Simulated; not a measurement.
# Single-point calculation of W3Si

The run: single-point calculation of W3Si (8 atoms in the cell). Method and program: DFT PBE, scalar-relativistic, plane waves, PAW, no spin polarisation.

The structure derives from a Materials Project entry. It belongs to a series of runs on one base structure; here: mode 1 (-163.8 1/cm) frozen in, largest displacement +0.195 A. Figures and captions count atoms from 1; the log counts them from 0 in places.

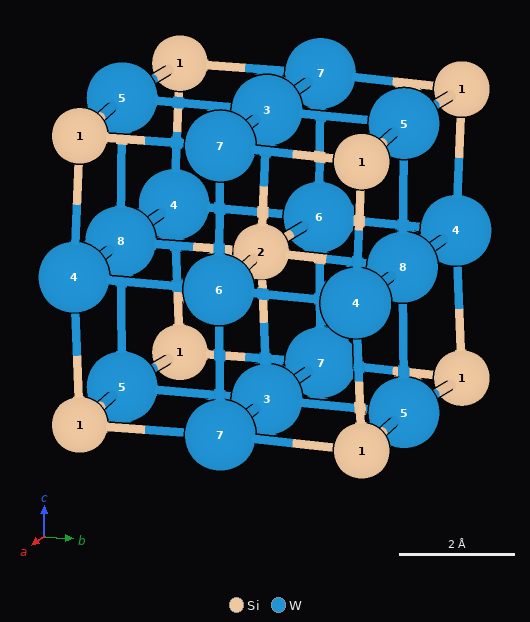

Figure 1. The input geometry (ball-and-stick view of the cell of the calculation, seen slightly off an axis; atoms are numbered from 1 in the order of the input). An atom can appear more than once, as a periodic image. Near neighbours in the periodic cell (some may lie outside the picture): Si has 6 W at 2.54 to 2.67 Å; W has 2 Si at 2.54 to 2.67 Å and 4 W at 2.55 to 2.66 Å.

**Results in brief**

- outcome: converged
- space group (tolerance 0.01 Å): Cmcm (63)
- electrons treated: 92
- free energy: −63570.1472 eV
- Fermi energy: 16.759 eV
- gap on the k-point mesh: none (metallic)
- pressure: 0.18 GPa
- largest force (length of the vector): 1.277 eV/Å
- hardware: 2 threads of Arm Neoverse V2, 24 GiB of memory available, shared host
- wall time: 41 s (CPU time 81 s)
- peak memory: 1.1 GiB

**Remarks**

Spin–orbit coupling is left out, which matters for W.

**The input**
```yaml
crystal:
  lattice:
    - [0.0, -5.2075323816, 0.0]
    - [-5.2075323816, 0.0, 0.0]
    - [0.0, 0.0, -5.2075323816]
  atoms:
    - { symbol: Si, position: [0.0264781498, 0.0264781498, 0.0] }
    - { symbol: Si, position: [0.4735218502, 0.4735218502, 0.5] }
    - { symbol: W, position: [0.5055199018, 0.5055199018, 0.0] }
    - { symbol: W, position: [0.9944800982, 0.9944800982, 0.5] }
    - { symbol: W, position: [0.513805248, -0.0055199018, 0.0] }
    - { symbol: W, position: [-0.013805248, 0.5055199018, 0.5] }
    - { symbol: W, position: [-0.0055199018, 0.513805248, 0.0] }
    - { symbol: W, position: [0.5055199018, -0.013805248, 0.5] }
basis:
  ecutwfc: 420
kpoints:
  mp_grid: { grid: [10, 10, 10] }
hamiltonian:
  xc: pbe
scf:
  occupations: { method: gaussian, width: 0.15 }
output:
  forces: true
  stress: true
  eigenvalues: true
  write_density: true
  write_potential: true
  elf: true
  volumetric_format: npy
```

Run as:
```bash
dft run input.yaml --threads 2 --pin off --max-ram 5120MiB --backend cpu --events-out ev --progress --plain --runs-dir out
```

**Output**
```
Engine: dft, aarch64-unknown-linux-gnu
Pseudopotentials: kind: paw
Pseudopotential: Si, paw, valence charge 4, recommended cutoff 420 eV (normal), Si.paw
Pseudopotential: W, paw, valence charge 14, recommended cutoff 420 eV (normal), W.paw
Functional definition: PBE
  parameter kappa = 0.804
  parameter beta = 0.06672455060314922
  exchange = pbe_x(kappa = kappa, mu = beta*pi^2/3)
  correlation = pbe_c(beta = beta)
Crystal: 8 atoms, lattice volume = 141.220 Å³
Basis set: ecut = 420 eV, 2777 PW (Γ), exchange–correlation on 72×72×72 points (8 copies of the dense FFT grid, shifted against one another)
Bands: 56, of which v1, the nominal top of the filled ones, is band 46 counted from 1 (45 counted from 0)
Symmetry: 8 space group operations
Space group: Cmcm (ITA 63), of the structure as read, at distance tolerance 5.2e-5 Å
k-points: 186 of 1000
Non-local potential: Si, projectors of the file, l = 0: 2, l = 1: 2, l = 2: 2
Non-local potential: W, projectors of the file, l = 0: 3, l = 1: 2, l = 2: 2, l = 3: 1
PAW form: soft (Blöchl's): semilocal exchange-correlation on the pseudo side does not see the compensation charge
PAW one-centre angular grid: Si, 110 points (default); XC on 64 Gauss nodes
PAW one-centre angular grid: W, 590 points (default); XC on 64 Gauss nodes
Initial density: superposition of atomic densities (neutral atoms: chi_scale 0, normalization atom), corrected by the library's trained network
Initial wavefunctions: pseudopotential atomic-orbital guess
Functional: x = pbe(κ = 0.804, μ = 0.2195149727645171), c = pbe(β = 0.06672455060314922)
SCF iter   1: F=—  HF=-63570.155005 eV  |F-HF|=—  |Δ(HF+E_count)|=         —  Δρ=5.82e-3  dr2=4.35e-2  ethr=1.77e-3  ⟨swp⟩=5.4  Hψ=39692  notcnv=0
preconditioner: auto → Kerker (q_TF=auto, 2.540 Å⁻¹)  [metal: Δε(μ)=0.003 eV  Ē_g=4.636 eV  σ=0.150 eV  W_gap=0.01  n_scr=32 (ndim 8)  ℏωp=20.7 eV  f_vac=0.000  D(μ)=8.03/eV (n_scr^D=80)]
SCF iter   2: F=—  HF=-63570.149348 eV  |F-HF|=—  |Δ(HF+E_count)|=   5.66e-3  Δρ=3.34e-3  dr2=1.47e-2  ethr=4.73e-5  ⟨swp⟩=1.0  Hψ=12094  notcnv=0
SCF iter   3: F=—  HF=-63570.147290 eV  |F-HF|=—  |Δ(HF+E_count)|=   2.06e-3  Δρ=3.25e-4  dr2=1.56e-4  ethr=1.60e-5  ⟨swp⟩=2.0  Hψ=14206  notcnv=0
SCF iter   4: F=—  HF=-63570.147290 eV  |F-HF|=—  |Δ(HF+E_count)|=   3.13e-7  Δρ=6.85e-5  dr2=1.04e-5  ethr=1.70e-7  ⟨swp⟩=2.0  Hψ=14323  notcnv=0
SCF iter   5: F=—  HF=-63570.147202 eV  |F-HF|=—  |Δ(HF+E_count)|=   8.78e-5  Δρ=1.91e-5  dr2=7.65e-7  ethr=1.13e-8  ⟨swp⟩=2.0  Hψ=14226  notcnv=0
SCF iter   6: F=-63570.147202 eV  HF=-63570.147202 eV  |F-HF|=3.59e-9  |Δ(HF+E_count)|=   6.23e-8  Δρ=5.01e-6  dr2=3.54e-8  ethr=1.09e-10  ⟨swp⟩=13.8  Hψ=73359  notcnv=0
SCF 1 converged in 6 iterations: F = -63570.147202 eV  dr2 = 3.54e-8
  greatest PAW one-centre occupation: 1.000 electrons in one spin orbital (limit 2), on the W atom at site 7 (counted from 0), in its partial waves of l = 0
SCF converged after 6 iterations
Free energy (F): -63570.147202 eV
Harris-Foulkes:  -63570.147202 eV  (|F-HF|=3.59e-9)
Internal energy: -63570.056572 eV  (E = F + TS)
E sigma→0 (E₀):  -63570.101887 eV
Entropy (-TS):   -0.090631 eV (-11.329 meV/atom)
Fermi energy:    16.758548 eV
--- Per-component energies (eV) ---
  E_band       = -860.135973
  E_kinetic    = 2773.320975
  E_local      = -5367.737696  (includes V_loc(G=0)·N_el)
  E_nonlocal   = 69.452820
  E_hartree    = 1969.009827
  E_xc         = -1704.139846
  E_vxc        = -1516.292346  (∫ρ·V_xc dr)
  E_paw        = -52402.863315  (= ΣΔE_a)
  E_vpaw       = -756.902603  (= ΣTr[D̂ρ^β])
  E_aug_tail   = -0.000347  (compensation charges beyond the density's cutoff)
  E_ewald      = -8907.098989
  E_smearing   = -0.090631  (= −TS)
  E_closure    = -0.000000  (closes the sum)
  Σ components = -63570.147202   (vs F -63570.147202, Δ=0.00e0)
--- Forces (eV/Å), atoms counted from 1 ---
  atom   1  Si    -0.24999288    -0.24999288     0.00000000
  atom   2  Si     0.24999288     0.24999288     0.00000000
  atom   3  W     -0.32882414    -0.32882414     0.00000000
  atom   4  W      0.32882414     0.32882414     0.00000000
  atom   5  W      0.29739242    -1.24202824     0.00000000
  atom   6  W     -0.29739242     1.24202824     0.00000000
  atom   7  W     -1.24202824     0.29739242     0.00000000
  atom   8  W      1.24202824    -0.29739242     0.00000000
  max |Σ_I F_I| component: 4.44e-16 eV/Å
--- Stress (GPa, compression-positive) ---
        0.767354      -0.696273       0.000000
       -0.696273       0.767354       0.000000
        0.000000       0.000000      -1.004234
  P = ⅓ Tr σ = 0.1768 GPa (1.768 kbar)
--- Band table (eV; the first three rows and the last of 186) ---
  k-point 0: bands = ["-57.1572", "-57.0993", "-57.0992", "-56.9909", "-56.9860", "-56.9354", "-22.0192", "-22.0178", "-22.0110", "-21.9814", "-21.9757", "-21.9699", "-21.4227", "-21.4198", "-21.4182", "-21.3882", "-21.3802", "-21.3796", "-20.6248", "-20.6191", "-20.6101", "-20.6055", "-20.6053", "-20.5994", "6.3954", "7.9394", "12.0499", "12.0568", "12.1123", "12.1131", "12.1172", "12.2114", "12.9225", "12.9556", "13.4141", "13.7135", "13.7334", "13.7569", "14.0552", "14.0560", "14.0787", "16.0088", "16.2921", "16.3948", "17.0110", "17.1581", "17.2137", "17.2449", "17.8697", "17.9809", "17.9882", "18.6533", "18.6604", "18.7176", "20.3080", "20.3249"]
  k-point 1: bands = ["-57.1554", "-57.1003", "-57.0965", "-56.9936", "-56.9852", "-56.9371", "-22.0177", "-22.0164", "-21.9848", "-21.9782", "-21.9761", "-21.9391", "-21.4227", "-21.4194", "-21.4193", "-21.3894", "-21.3816", "-21.3784", "-20.6604", "-20.6542", "-20.6102", "-20.6057", "-20.6053", "-20.5998", "6.4598", "7.9647", "11.9544", "12.0890", "12.1172", "12.1421", "12.2223", "12.2350", "12.9254", "13.0293", "13.4606", "13.6328", "13.6372", "13.6618", "13.9469", "14.2123", "14.2409", "15.7594", "16.0167", "16.3575", "17.1383", "17.1675", "17.1955", "17.7308", "17.9193", "17.9931", "18.2250", "18.6063", "18.6391", "18.6886", "20.1784", "20.1971"]
  k-point 2: bands = ["-57.1502", "-57.1033", "-57.0889", "-57.0013", "-56.9827", "-56.9418", "-22.0134", "-22.0120", "-21.9830", "-21.9774", "-21.8954", "-21.8497", "-21.4227", "-21.4222", "-21.4181", "-21.3931", "-21.3857", "-21.3740", "-20.7628", "-20.7543", "-20.6104", "-20.6066", "-20.6055", "-20.6008", "6.6469", "8.0191", "11.6459", "12.1838", "12.1969", "12.2142", "12.2387", "12.5202", "12.9314", "13.1855", "13.4474", "13.5168", "13.5339", "13.6468", "13.7579", "14.5270", "14.5607", "15.0325", "16.0484", "16.4138", "17.0502", "17.0842", "17.6395", "17.9281", "18.0041", "18.0304", "18.3762", "18.5014", "18.5860", "18.9862", "19.8935", "19.9438"]
  k-point 185: bands = ["-57.0646", "-57.0646", "-57.0462", "-57.0462", "-57.0244", "-57.0244", "-21.4759", "-21.4759", "-21.4681", "-21.4681", "-21.4470", "-21.4470", "-21.3968", "-21.3968", "-21.3781", "-21.3781", "-21.3223", "-21.3223", "-21.3156", "-21.3156", "-21.1984", "-21.1984", "-21.1914", "-21.1914", "9.1107", "9.1107", "11.3916", "11.3916", "11.5206", "11.5206", "11.6554", "11.6554", "15.2756", "15.2756", "15.3912", "15.3912", "15.4292", "15.4292", "15.5578", "15.5578", "15.7175", "15.7175", "15.9768", "15.9768", "16.0504", "16.0504", "16.6975", "16.6975", "16.7410", "16.7410", "17.7171", "17.7171", "17.7334", "17.7334", "17.7470", "17.7470"]
```

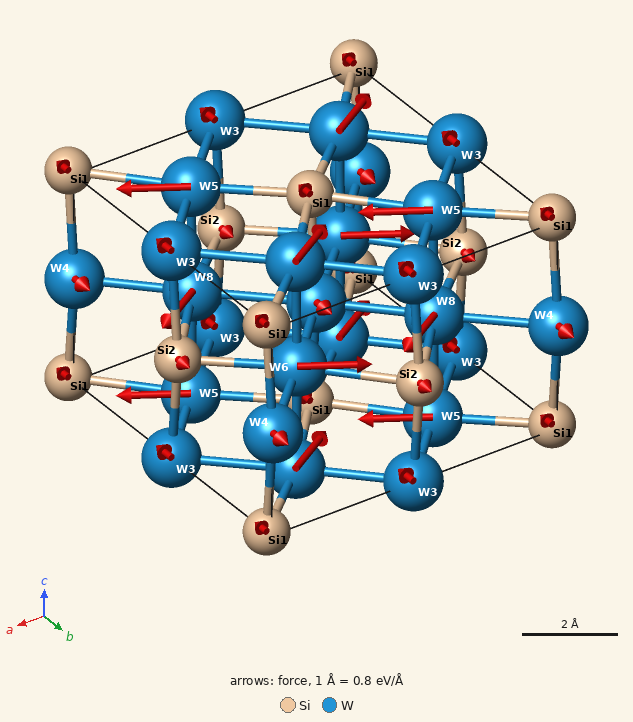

Figure 2. Forces on the atoms as red arrows (ball-and-stick view of the cell 2 times as large as that of the calculation, set on its symmetry axes, seen at an oblique angle; atoms are numbered from 1 in the order of the input). The largest act on W5, W6, W7, W8 (1.28 eV/Å); W3, W4 (0.47 eV/Å). The geometry is not a stationary point of this energy.

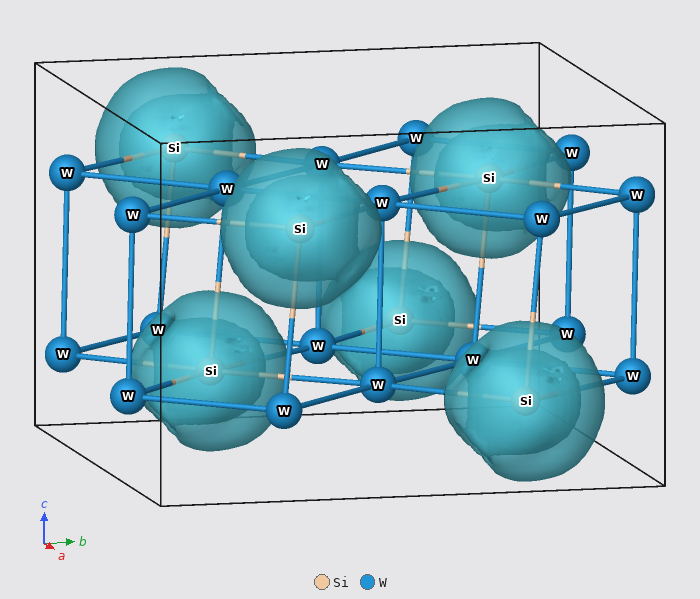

Figure 3. Isosurface of the ELF at 0.65 (cyan), seen slightly off an axis. Core shells and regions of very low density are left out. Sticks mark near contacts. The outline is the cell set on symmetry axes. Values along some short contacts: Si–W (2.54 Å): the ELF is about 0.50 at the midpoint. W–W (2.55 Å): the ELF is about 0.45 at the midpoint (no shared electron pair). The fields are those of the smooth PAW valence density.

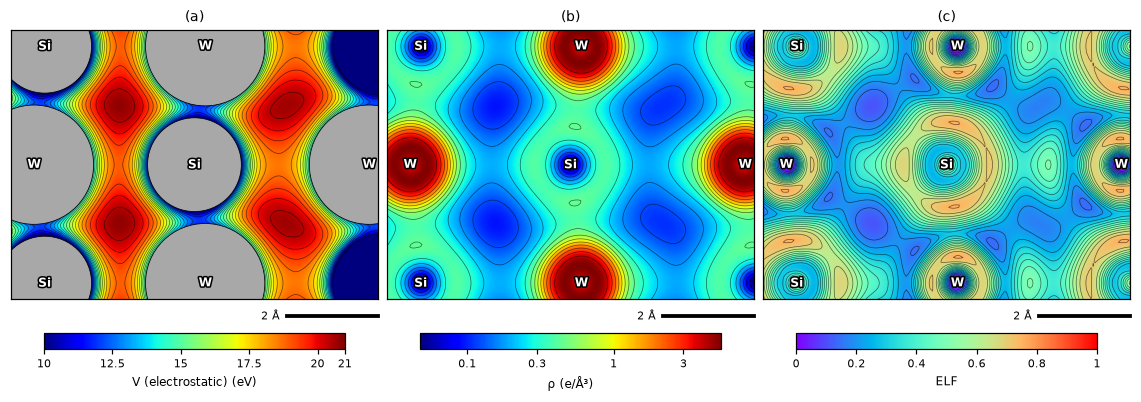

Figure 4. (a) electrostatic potential energy of an electron; (b) valence pseudo-density; (c) electron localisation function on the (100) plane of the conventional cell. Grey discs, where drawn, cover atomic cores. Atoms in the plane: Si and W. Si–W (2.61 Å): ρ is about 0.4 e/Å³ halfway; the ELF is about 0.45 at the midpoint. Away from the nuclei the density in this plane falls to 0.09 e/Å³ at its lowest. The strong features right at W lie inside the PAW spheres (semicore, d or f shells) and say nothing about bonding. Outside the cores the potential energy rises away from the atoms and is highest about 2.1 Å from the nearest atoms; outside the discs it spans about 11 eV, and its zero is arbitrary.
